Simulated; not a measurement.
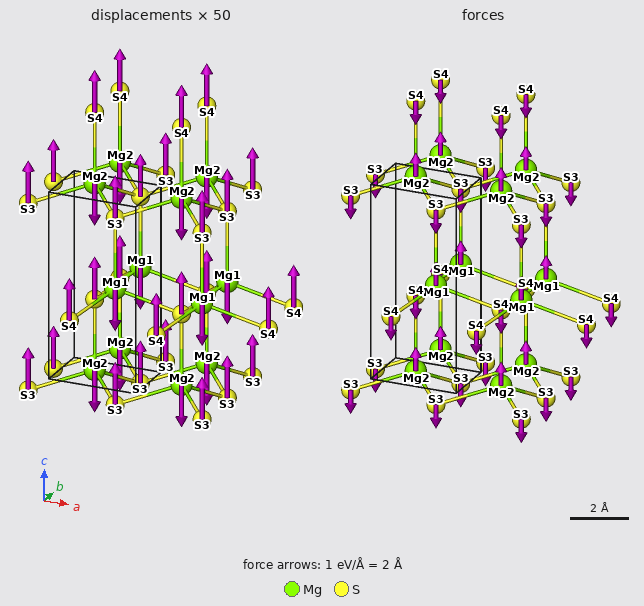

Left: a symmetric starting cell of MgS (made from another compound by putting S in place of Se), with purple arrows for the displacements applied to it (without the part that the change of the cell carries along). Right: the displaced structure with the computed forces. Besides, the cell is strained by +4.2 % along c and −1.8 % across it (volume +0.4 %). The picture is a ball-and-stick view of the cell of the calculation, repeated 2 × 2 × 1 with one cell outlined, seen slightly off an axis.

Theory: DFT PBEsol, scalar-relativistic, plane waves, PAW. Settings: plane-wave cutoff 420 eV; k-point mesh 9 × 9 × 4; occupations gaussian; smearing width 0.02 eV; no spin polarisation.

### Describe the distortion and the response.

Atoms are displaced by 0.03 Å relative to the cell: Mg1 0.03 Å along −c, S3 0.03 Å along +c. No relaxation follows. The starting cell wasn't computed here and needn't be at equilibrium, so pressure and forces aren't due to the change alone. Some distances before and after: Mg–S 2.487 → 2.436 to 2.655 Å. The space group stays P6_3mc (No. 186). The pressure is −2.1 GPa (not all of it need come from the change, since the unchanged cell can be under pressure at this level too). The principal stresses (compression positive) are −5.9 GPa along c and −0.1 GPa across it. The largest forces, 0.43 eV/Å, act on Mg1, Mg2, S3 and S4; on Mg1 it points along +c. The forces point straight back along the displacements (cosine −1.00).

The PBEsol single point behind this (4 atoms in its input) took 3.6 s (wall time) on one thread (processor not recorded). The program was a development build.
